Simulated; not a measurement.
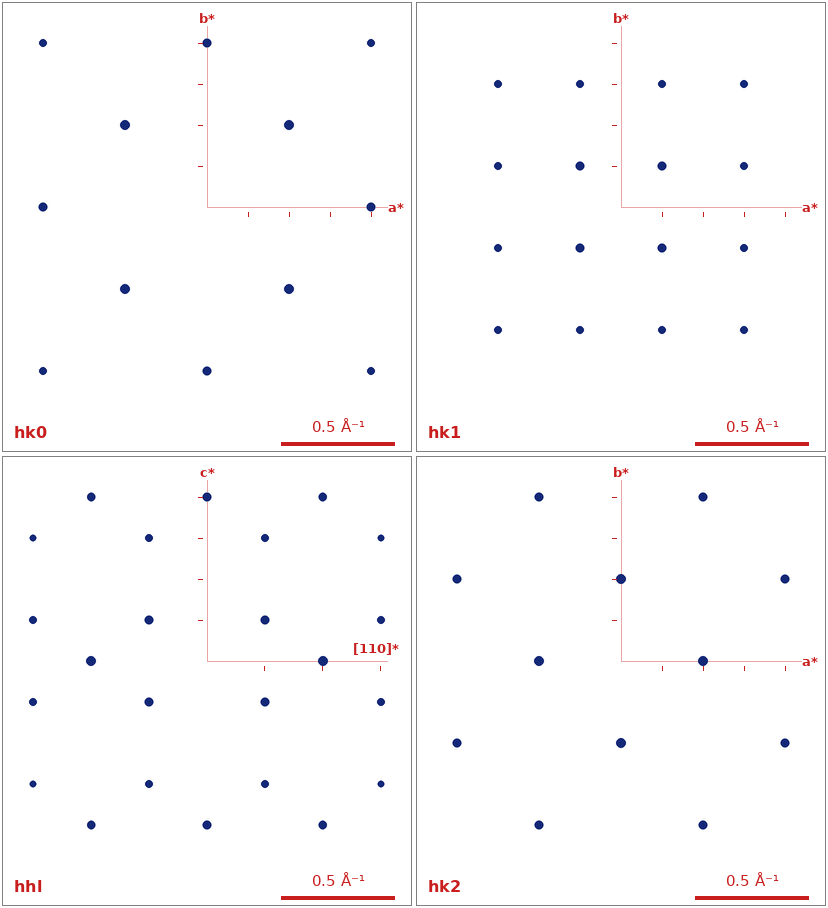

Simulated precession-type sections (X-rays; kinematic intensities, B = 0.5 Å²). The ticks mark integer indices of the conventional cell.

Question: Read the reciprocal cell and give the direct cell.

Answer: a* = 0.183, b* = 0.183, c* = 0.183 Å⁻¹; the cell is cubic with a = 5.47 Å.

Question: Which reflection conditions do the layers show?

Answer: Reflections are present only under these conditions. hkl: h + k = 2n, h + l = 2n; hk0: h = 2n, h + k = 4n; hhl: h + l = 2n; h00: h = 4n. The lattice is face-centred (F). Further gaps, such as 2 2 2, 4 4 2, come from atoms on special positions, not from the group's general conditions.

Question: Which space groups fit?

Answer: The intensities have Laue symmetry m-3m (the hk0 layer shows 4mm, hk1 shows 4mm). With these conditions only Fd-3m (No. 227) fits. The compound is Si. Structure: coordinates from a relaxation with DFT, PBE, plane waves (420 eV) with PAW, scalar-relativistic.

Time and hardware: the PBE relaxation behind this (2 atoms in its input) took 2.7 s of wall time on one thread (processor not recorded). The program was a development build.
